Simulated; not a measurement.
System: KTiS₂, space group R-3m (No. 166).

Structure:
```
CELL_PARAMETERS angstrom
1.83128 1.05729 7.29687
-1.83128 1.05729 7.29687
0.00000 -2.11458 7.29687
ATOMIC_POSITIONS crystal
K 0.50000 0.50000 0.50000
Ti 0.00000 0.00000 0.00000
S 0.72947 0.72947 0.72947
S 0.27053 0.27053 0.27053
```

Method: several magnetic starts of one crystal ranked with cell and atoms relaxed in each order, signs over the magnetic atoms (u up, d down), a propagation vector with a half doubling the cell with reversed moments; plane-wave DFT of a periodic cell. Level: PBE.

- cell charge: 0 e
- exact exchange fraction: 0
- dispersion correction: none
- potentials: PAW default
- wave cutoff: 420 eV
- k mesh: 12x12x12
- occupation rule: Gaussian
- occupation width: 0.1 eV

The k mesh is that of the cell as given; doubled cells use half as many points along the doubled vectors; key: 1 = non-magnetic; 2 = ferromagnetic; 3 = antiferromagnetic doubled q=(1/2 1/2 1/2).

Describe the result: the energy above the lowest of each magnetic start.

Among these starts the lowest are no. 3 and no. 2, which are equal within what the calculation resolves; no. 1 is 8.185 meV/atom higher.

| magnetic start | energy above the lowest (meV/atom) | largest site moment (μB) | final order |
| --- | --- | --- | --- |
| no. 1 | 8.185 | 0.000 | non-magnetic |
| no. 2 | 0.361 | 0.714 | ferromagnetic |
| no. 3 | 0.000 | 0.729 | antiferromagnetic |

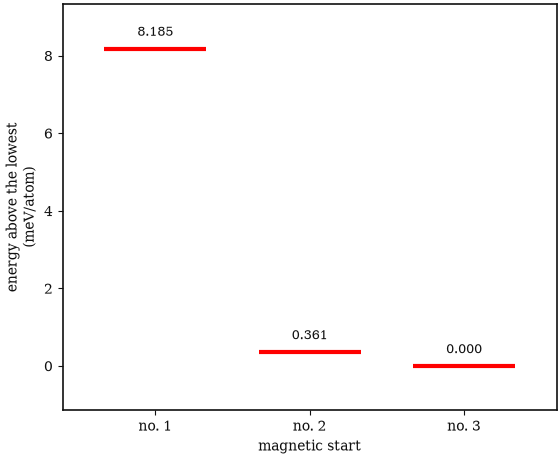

Time and hardware: 3 timed runs behind this (PBE cell relaxation; inputs of 4 to 8 atoms) took 78 s to 5 min of wall time each, on one thread of Arm Neoverse V2. Launch command: `dft run input.yaml --threads 1 --pin off --max-ram 2560MiB --backend cpu --events-out ev --progress --plain --runs-dir out`. The hosts were shared, and the program was a development build.
